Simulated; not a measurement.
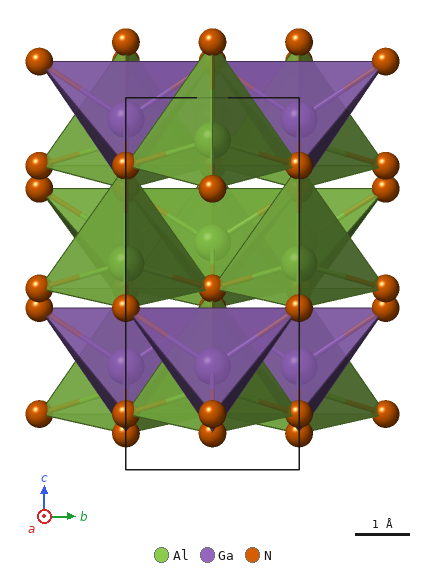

Starting structure of crystalline Al2GaN3 (set up in Cm). A polyhedral model of the conventional cell (2 times the calculation's cell), seen along the a axis. Lengths and directions refer to the drawn axes.

Case: biaxial strain in the a-b plane of +4.0 %; c and atoms relaxed.

The calculation used DFT r2SCAN, scalar-relativistic, plane waves, PAW.

The input:
```yaml
crystal:
  lattice:
    - [5.9668951062, -1.6282455401, 8.38678e-05]
    - [5.9668951062, 1.6282455401, 8.38678e-05]
    - [-1.9711381588, 0.0, 6.9950058126]
  atoms:
    - { symbol: Al, position: [0.9442413509, 0.9442413509, 0.3896616374] }
    - { symbol: Al, position: [0.8890376461, 0.8890376461, 0.7776785708] }
    - { symbol: Al, position: [0.2231053732, 0.2231053732, 0.4453835126] }
    - { symbol: Al, position: [0.5544146868, 0.5544146868, 0.114062018] }
    - { symbol: Ga, position: [0.2773872598, 0.2773872598, 0.0581836306] }
    - { symbol: Ga, position: [0.6097140385, 0.6097140385, 0.7222912514] }
    - { symbol: "N", position: [0.1466922744, 0.1466922744, 0.1825434658] }
    - { symbol: "N", position: [0.4804446484, 0.4804446484, 0.8502392723] }
    - { symbol: "N", position: [0.8172691237, 0.8172691237, 0.5125066666] }
    - { symbol: "N", position: [0.7651900589, 0.7651900589, 0.9024886988] }
    - { symbol: "N", position: [0.0957599301, 0.0957599301, 0.5652951299] }
    - { symbol: "N", position: [0.4321086093, 0.4321086093, 0.2444671357] }
basis:
  ecutwfc: 500
kpoints:
  mp_grid: { grid: [8, 8, 4] }
hamiltonian:
  xc: r2scan
scf:
  occupations: { method: gaussian, width: 0.02 }
output:
  forces: true
  stress: true
  eigenvalues: true
relax:
  adjacent_minimum: "off"
  f_tol: 0.008
  max_steps: 40
  cell: { stress_tol: 0.015, fix: [a, b, gamma] }
```

Command:
```bash
dft run input.yaml --threads 2 --pin off --max-ram 5120MiB --backend cpu --events-out ev --progress --plain --runs-dir out
```

### Predict the outcome.

After 4 accepted moves (5 points after the start) the energy has fallen by 1.1 meV per atom. Largest force component: 0.31 eV/Å at the start, 0.0013 eV/Å at the end. Pressure: −9.95 GPa at the start and −9.53 GPa at the end. The SCF was repeated once at an unchanged geometry on a basis and grid sized afresh for the cell, which shifted the energy by less than 0.05 meV per atom at most. The largest move relative to the cell is that of N9, 0.019 Å along [1 0 3]. By element the largest moves are N 0.019 Å, Al 0.006 Å, Ga 0.004 Å. Cell: a unchanged at 11.934 Å, b unchanged at 3.256 Å, c 7.267 → 7.235 Å (−0.5 %), β 105.7° → 105.6°. Volume −0.4 %. Among the contacts that change: Al2–N9 1.885 → 1.904 Å, Al2–N10 1.932 → 1.923 Å, Ga5–N12 1.971 → 1.980 Å, Al2–N8 1.951 → 1.943 Å. The space group stays Cm (No. 8).

Time and hardware: the r2SCAN cell relaxation behind this (12 atoms in its input) took 4.4 min (wall time) on 2 threads of Arm Neoverse V2, with a peak memory of 1.1 GiB. The host was shared with other jobs. The program was a development build.
